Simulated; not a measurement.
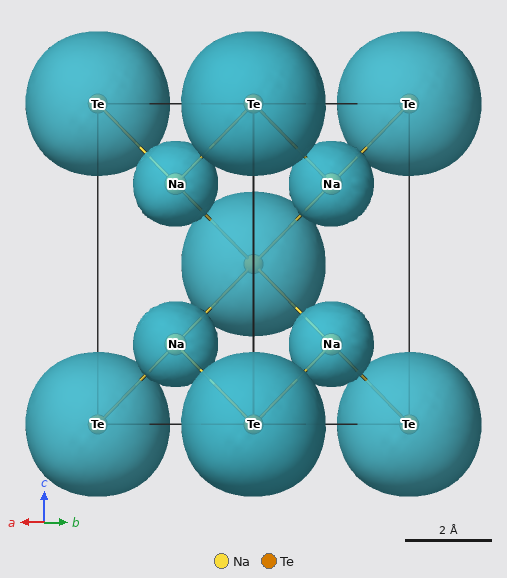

Figure. Na$_{2}$Te. Isosurface of the valence electron density at 0.1 e/Å³ (cyan), seen along [110]. Sticks mark near contacts.

Space group I4/mmm; changed on purpose from its base cell (strain +0.000 along x and y, +0.030 along z, atoms carried along).

Theory: DFT PBEsol, scalar-relativistic, plane waves, PAW.

Core electrons are frozen (PAW), and the valence fields are smoothed inside the atomic spheres.

Question: What does this surface tell about the bonding?

Answer: At this value the density breaks into separate islands; it holds about 90 % of the electrons treated as valence (semicore included). It bridges none of the near contacts. It is pinched off along the sampled Na–Te (3.20 Å) contacts. On the grid the lowest density along these lines, outside the cores, is 0.07 e/Å³ (Na–Te, 3.20 Å).

Time and hardware: the PBEsol single point behind this (3 atoms in its input) took 4.8 s of wall time on one thread of Arm Neoverse V1, with a peak memory of 0.36 GiB. The host was shared, and the program was a development build.
